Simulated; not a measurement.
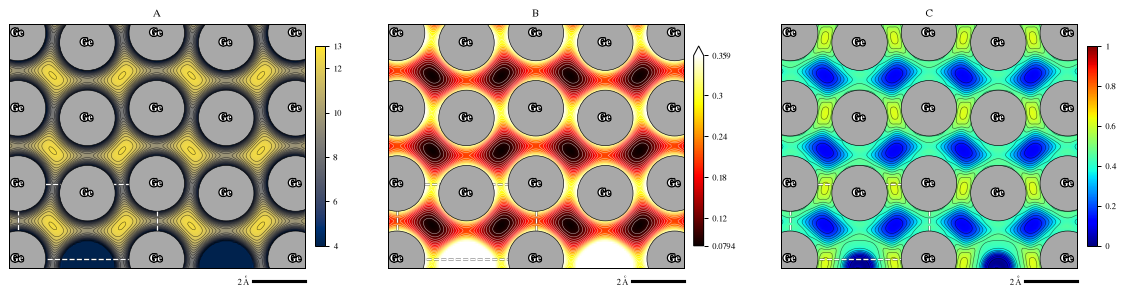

Ge: 3 fields on the (100) plane of the conventional cell, with unlabelled colour scales. Grey discs cover the atomic cores.

Space group Imma; a cell that goes back to a database of computed crystals (as listed there, or changed since), not necessarily the ambient phase; computed pressure about −7 GPa in this cell.

Theory: Kohn-Sham DFT of a periodic cell, LDA, built-in PAW.

Question: Which field does each panel show? The fields are: electron localisation function, electrostatic potential energy of an electron and valence pseudo-density.

Answer: Panel A: electrostatic potential energy of an electron (low next to the atoms, rising into the space between them). Panel B: valence pseudo-density. Panel C: electron localisation function. From the grid: Ge–Ge (2.73 Å): the density is about 0.3 e/Å³ at the midpoint; the ELF peaks at about 0.60 between the atoms.

The LDA single point behind this (2 atoms in its input) took 4.5 s on 2 threads of Arm Neoverse V2, with a peak memory of 0.39 GiB. The host was shared, so the time is rough. The program was a development build.
